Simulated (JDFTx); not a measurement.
## Electronic-structure run, with input and output: TiO₂

- system: TiO₂ (6 atoms in the cell)
- method: Kohn-Sham DFT of a periodic cell, BLYP, PseudoDojo-SR-PBE-0.5-standard, no spin polarisation (JDFTx 1.7.0 (patched build))

The structure derives from a Materials Project entry.

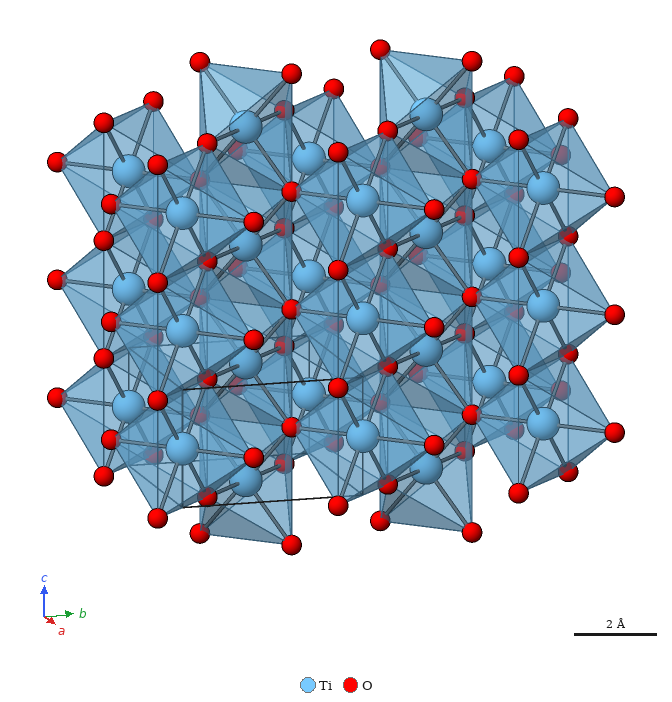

Figure 1. The structure (polyhedral view of the cell of the calculation, repeated 1 × 2 × 3, seen slightly off an axis; polyhedra are completed across the faces of the cell). An atom can appear more than once, as a periodic image.

### Key numbers

```json
{"quantity": "outcome", "value": "converged"}
{"quantity": "space group (tolerance 0.01 Å)", "value": "P4₂/mnm (136)"}
{"quantity": "electrons treated", "value": "48"}
{"quantity": "gap on the band path", "value": "1.90 eV"}
{"quantity": "hardware", "value": "1 thread of Intel Xeon (Granite Rapids), 16 GiB of memory available, shared host"}
{"quantity": "wall time", "value": "56 s"}
{"quantity": "peak memory", "value": "0.24 GiB"}
```

### Input file
```
include TiO2.lattice
coords-type Lattice
include TiO2.ionpos

ion-species pseudo/Ti.upf
ion-species pseudo/O.upf
elec-cutoff 42 336
elec-ex-corr gga-x-b88 gga-c-lyp
elec-smearing Fermi 0.0018374661
elec-n-bands 32
electronic-minimize nIterations 30 energyDiffThreshold 1e-06
davidson-band-ratio 1.3
forces-output-coords Cartesian
include path.kpoints
symmetries none
fix-electron-density run.$VAR

dump-name bands.$VAR
dump End Ecomponents EigStats BandEigs Kpoints Forces
```

### File TiO2.lattice
```
lattice \
    8.6924327600     0.0000000000     0.0000000000 \
    0.0000000000     8.6924327600     0.0000000000 \
    0.0000000000     0.0000000000     5.5921031727
```

### File TiO2.ionpos
```
ion Ti     0.0000000000     0.0000000000     0.5000000000 1
ion Ti     0.5000000000     0.5000000000     0.0000000000 1
ion O      0.3043213200     0.3043213200     0.5000000000 1
ion O      0.1956786800     0.8043213200     0.0000000000 1
ion O      0.8043213200     0.1956786800     0.0000000000 1
ion O      0.6956786800     0.6956786800     0.5000000000 1
```

### File path.kpoints
```
kpoint +0.0000000000 +0.0000000000 +0.0000000000 0.020000000000
kpoint +0.0000000000 +0.1666666667 +0.0000000000 0.020000000000
kpoint +0.0000000000 +0.3333333333 +0.0000000000 0.020000000000
kpoint +0.0000000000 +0.5000000000 +0.0000000000 0.020000000000
kpoint +0.1666666667 +0.5000000000 +0.0000000000 0.020000000000
kpoint +0.3333333333 +0.5000000000 +0.0000000000 0.020000000000
kpoint +0.5000000000 +0.5000000000 +0.0000000000 0.020000000000
kpoint +0.4166666667 +0.4166666667 +0.0000000000 0.020000000000
kpoint +0.3333333333 +0.3333333333 +0.0000000000 0.020000000000
kpoint +0.2500000000 +0.2500000000 +0.0000000000 0.020000000000
kpoint +0.1666666667 +0.1666666667 +0.0000000000 0.020000000000
kpoint +0.0833333333 +0.0833333333 +0.0000000000 0.020000000000
kpoint +0.0000000000 +0.0000000000 +0.0000000000 0.020000000000
kpoint +0.0000000000 +0.0000000000 +0.0833333333 0.020000000000
kpoint +0.0000000000 +0.0000000000 +0.1666666667 0.020000000000
kpoint +0.0000000000 +0.0000000000 +0.2500000000 0.020000000000
kpoint +0.0000000000 +0.0000000000 +0.3333333333 0.020000000000
kpoint +0.0000000000 +0.0000000000 +0.4166666667 0.020000000000
kpoint +0.0000000000 +0.0000000000 +0.5000000000 0.020000000000
kpoint +0.0000000000 +0.1250000000 +0.5000000000 0.020000000000
kpoint +0.0000000000 +0.2500000000 +0.5000000000 0.020000000000
kpoint +0.0000000000 +0.3750000000 +0.5000000000 0.020000000000
kpoint +0.0000000000 +0.5000000000 +0.5000000000 0.020000000000
kpoint +0.1250000000 +0.5000000000 +0.5000000000 0.020000000000
kpoint +0.2500000000 +0.5000000000 +0.5000000000 0.020000000000
kpoint +0.3750000000 +0.5000000000 +0.5000000000 0.020000000000
kpoint +0.5000000000 +0.5000000000 +0.5000000000 0.020000000000
kpoint +0.4285714286 +0.4285714286 +0.5000000000 0.020000000000
kpoint +0.3571428571 +0.3571428571 +0.5000000000 0.020000000000
kpoint +0.2857142857 +0.2857142857 +0.5000000000 0.020000000000
kpoint +0.2142857143 +0.2142857143 +0.5000000000 0.020000000000
kpoint +0.1428571429 +0.1428571429 +0.5000000000 0.020000000000
kpoint +0.0714285714 +0.0714285714 +0.5000000000 0.020000000000
kpoint +0.0000000000 +0.0000000000 +0.5000000000 0.020000000000
kpoint +0.0000000000 +0.5000000000 +0.0000000000 0.020000000000
kpoint +0.0000000000 +0.5000000000 +0.0714285714 0.020000000000
kpoint +0.0000000000 +0.5000000000 +0.1428571429 0.020000000000
kpoint +0.0000000000 +0.5000000000 +0.2142857143 0.020000000000
kpoint +0.0000000000 +0.5000000000 +0.2857142857 0.020000000000
kpoint +0.0000000000 +0.5000000000 +0.3571428571 0.020000000000
kpoint +0.0000000000 +0.5000000000 +0.4285714286 0.020000000000
kpoint +0.0000000000 +0.5000000000 +0.5000000000 0.020000000000
kpoint +0.5000000000 +0.5000000000 +0.0000000000 0.020000000000
kpoint +0.5000000000 +0.5000000000 +0.0714285714 0.020000000000
kpoint +0.5000000000 +0.5000000000 +0.1428571429 0.020000000000
kpoint +0.5000000000 +0.5000000000 +0.2142857143 0.020000000000
kpoint +0.5000000000 +0.5000000000 +0.2857142857 0.020000000000
kpoint +0.5000000000 +0.5000000000 +0.3571428571 0.020000000000
kpoint +0.5000000000 +0.5000000000 +0.4285714286 0.020000000000
kpoint +0.5000000000 +0.5000000000 +0.5000000000 0.020000000000
```

Command:
```bash
jdftx -c 1 -i bands.in -o bands.out
```

### Output
```
*************** JDFTx 1.7.0 (patched build) ***************

Input parsed successfully to the following command list (including defaults):
[... the input with its defaults ...]

---------- Initializing the Grid ----------
R =
[      8.69243            0            0  ]
[            0      8.69243            0  ]
[            0            0       5.5921  ]
unit cell volume = 422.53
G =
[   0.722834          0          0  ]
[          0   0.722834          0  ]
[          0          0    1.12358  ]
Minimum fftbox size, Smin = [  72  72  48  ]
Chosen fftbox size, S = [  72  72  48  ]

---------- Initializing tighter grid for wavefunction operations ----------
R =
[      8.69243            0            0  ]
[            0      8.69243            0  ]
[            0            0       5.5921  ]
unit cell volume = 422.53
G =
[   0.722834          0          0  ]
[          0   0.722834          0  ]
[          0          0    1.12358  ]
Minimum fftbox size, Smin = [  52  52  36  ]
Chosen fftbox size, S = [  54  54  36  ]

---------- Exchange Correlation functional ----------
Initialized LibXC exchange functional 'Becke 88'
Initialized LibXC correlation functional 'Lee, Yang & Parr'

---------- Setting up pseudopotentials ----------
Width of ionic core gaussian charges (only for fluid interactions / plotting) set to 0

Reading pseudopotential file 'pseudo/Ti.upf':
  'Ti' pseudopotential, 'PBE' functional
  Generated using ONCVPSP code by D. R. Hamann
  12 valence electrons, 4 orbitals, 6 projectors, 1001 radial grid points, with lMax = 2
    3S    l: 0   occupation:  2.0   eigenvalue: -2.301740
    3P    l: 1   occupation:  6.0   eigenvalue: -1.428110
    3D    l: 2   occupation:  2.0   eigenvalue: -0.156511
    4S    l: 0   occupation:  2.0   eigenvalue: -0.164159
  Core radius for overlap checks: 1.61 bohrs.

Reading pseudopotential file 'pseudo/O.upf':
  'O' pseudopotential, 'PBE' functional
  Generated using ONCVPSP code by D. R. Hamann
  6 valence electrons, 2 orbitals, 5 projectors, 936 radial grid points, with lMax = 2
    2S    l: 0   occupation:  2.0   eigenvalue: -0.880572
    2P    l: 1   occupation:  4.0   eigenvalue: -0.331869
  Core radius for overlap checks: 1.39 bohrs.

Initialized 2 species with 6 total atoms.

Folded 50 k-points by 1x1x1 to 50 k-points.

---------- Setting up k-points, bands, fillings ----------
No reducable k-points.
Computing the number of bands and number of electrons
Calculating initial fillings.
nElectrons:  48.000000   nBands: 32   nStates: 50

----- Setting up reduced wavefunction bases (one per k-point) -----
average nbasis = 5493.520 , ideal nbasis = 5493.205

---------- Setting up ewald sum ----------
Optimum gaussian width for ewald sums = 2.220773 bohr.
Real space sum over 891 unit cells with max indices [  4  4  5  ]
Reciprocal space sum over 2475 terms with max indices [  7  7  5  ]

---------- Allocating electronic variables ----------
Reading n from file 'run.n' ... done
Initializing wave functions:  linear combination of atomic orbitals

----------- Band structure minimization -------------
Minimization will be done independently for each quantum number.

---- Minimization of quantum number:     0  [ +0.0000000 +0.0000000 +0.0000000 ]  0.040000000 ----
BandDavidson: Iter:   0  Eband: -0.115695482392965
BandDavidson: Iter:   1  Eband: -0.121008670107355  dEband: -5.313188e-03
BandDavidson: Iter:   2  Eband: -0.121894185946950  dEband: -8.855158e-04
BandDavidson: Iter:   3  Eband: -0.122043734669411  dEband: -1.495487e-04
[... 719 lines of inner loops ...]
BandDavidson: Iter:  11  Eband: -0.121267114404095  dEband: -2.309031e-06
BandDavidson: Iter:  12  Eband: -0.121267932976277  dEband: -8.185722e-07
BandDavidson: Converged (dEband<1.000000e-06)
	FillingsUpdate:  mu: +0.381030255  nElectrons: 48.000000

Dumping 'bands.eigStats' ...
	eMin: -1.745111 at state 0 ( [ +0.000000 +0.000000 +0.000000 ] spin 0 )
	HOMO: +0.346973 at state 0 ( [ +0.000000 +0.000000 +0.000000 ] spin 0 )
	mu  : +0.381030
	LUMO: +0.416736 at state 12 ( [ +0.000000 +0.000000 +0.000000 ] spin 0 )
	eMax: +0.588361 at state 12 ( [ +0.000000 +0.000000 +0.000000 ] spin 0 )
	HOMO-LUMO gap: +0.069763
	Optical gap  : +0.069763 at state 12 ( [ +0.000000 +0.000000 +0.000000 ] spin 0 )
Done!
```
